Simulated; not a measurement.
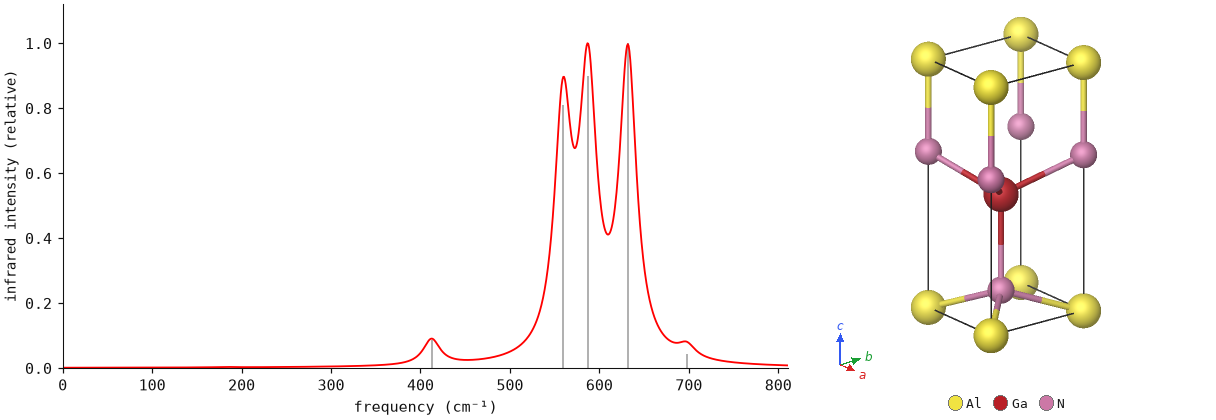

The plot gives the computed infrared spectrum of the zone-centre phonons for AlGaN₂, space group P3m1 (No. 156). Lines are broadened by Lorentzians of 23 cm⁻¹ full width; the spectrum is scaled to its strongest line. These are zero-field (TO) frequencies; inactive modes don't show. The conventional cell is drawn beside the plot.

Starting cell:
```cif
data_structure
_symmetry_space_group_name_H-M 'P 1'
_symmetry_Int_Tables_number 1
_cell_length_a 3.1559
_cell_length_b 3.1559
_cell_length_c 5.1148
_cell_angle_alpha 90.000
_cell_angle_beta 90.000
_cell_angle_gamma 120.000
_cell_volume 44.12
loop_
_atom_site_label
_atom_site_type_symbol
_atom_site_fract_x
_atom_site_fract_y
_atom_site_fract_z
_atom_site_occupancy
Al1 Al 0.00000 0.00000 0.99940 1
Ga1 Ga 0.66667 0.33333 0.49720 1
N1 N 0.66667 0.33333 0.11164 1
N2 N 0.00000 0.00000 0.62816 1
```

How it was computed, with an electronic-structure code: infrared-active and silent optical phonons at the zone centre of an insulator with atoms at rest in the given cell, intensity summed over the level, zero macroscopic field, imaginary frequencies are negative; PAW. Level: PBE, no spin polarisation.

wave cutoff 420 eV; k mesh 12×12×6; occupations fixed; pressure 3 GPa.

Which are the strongest infrared lines?

Answer. The strongest infrared line is at 632.0 cm⁻¹, followed by 587.3 (90 % of it), 559.3 (81 % of it) and 412.4 (9 % of it).

Timing: the PBE phonon run behind this took 5.5 min on one thread of Intel Xeon Platinum 8259CL (Skylake/Cascade Lake), with a peak memory of 1.5 GiB. Launch command: `dft run input.yaml --threads 1 --pin off --max-ram 3072MiB --backend cpu --events-out ev --progress --plain --runs-dir out`. The host was shared, so the time is rough. The program was a development build.
